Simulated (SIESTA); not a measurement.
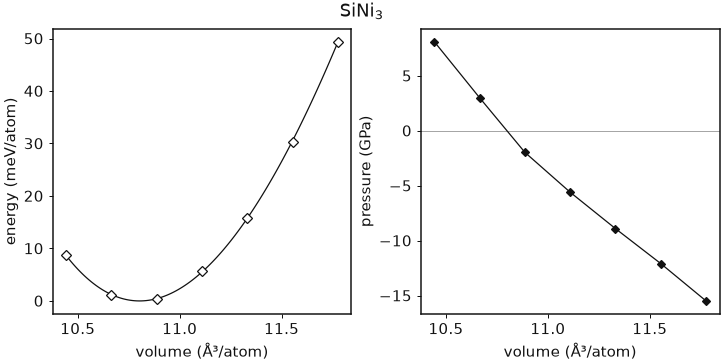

The picture above shows the energy and pressure against volume for SiNi₃, space group Pm-3m (No. 221).

The given structure:
```
CELL_PARAMETERS angstrom
3.54200 0.00000 0.00000
0.00000 3.54200 0.00000
0.00000 0.00000 3.54200
ATOMIC_POSITIONS crystal
Ni 0.50000 0.50000 0.00000
Ni 0.50000 0.00000 0.50000
Ni 0.00000 0.50000 0.50000
Si 0.00000 0.00000 0.00000
```

Calculation (SIESTA 5.4.2): DFT in numerical atomic orbitals with pseudopotentials, collinear spins; energies at scaled volumes of the given cell, shape and fractions fixed, counted from the fit's minimum, third-order Birch-Murnaghan fit. Level: PBE, collinear spin.

| setting | value |
| --- | --- |
| k mesh | 8×8×8 |
| occupations | Fermi–Dirac |
| smearing width | 0.05 eV |
| potentials | PseudoDojo 0.4 standard, converted to PSML, two zetas on semicore shells |
| program settings | basis DZP, mesh cutoff 800 Ry |

Q: How stiff is the solid, and where is its volume at rest?

A: A third-order Birch–Murnaghan fit gives V0 = 10.80 Å³/atom, B0 = 215 GPa and B′ = 5.2.

Q: Read off the course of the pressure.

A: It falls from 8.10 GPa at volume 10.44 Å³/atom to −15.49 GPa at 11.78 Å³/atom, and changes sign near 10.80 Å³/atom.

Limits of the calculation: mulliken charges mean little with such far-reaching orbitals; short basis over semicore shells.

Run time: the PBE equation of state behind this (4 atoms in its input) took 39 min of wall time on one thread of Arm Neoverse V1. The host was shared with other jobs.
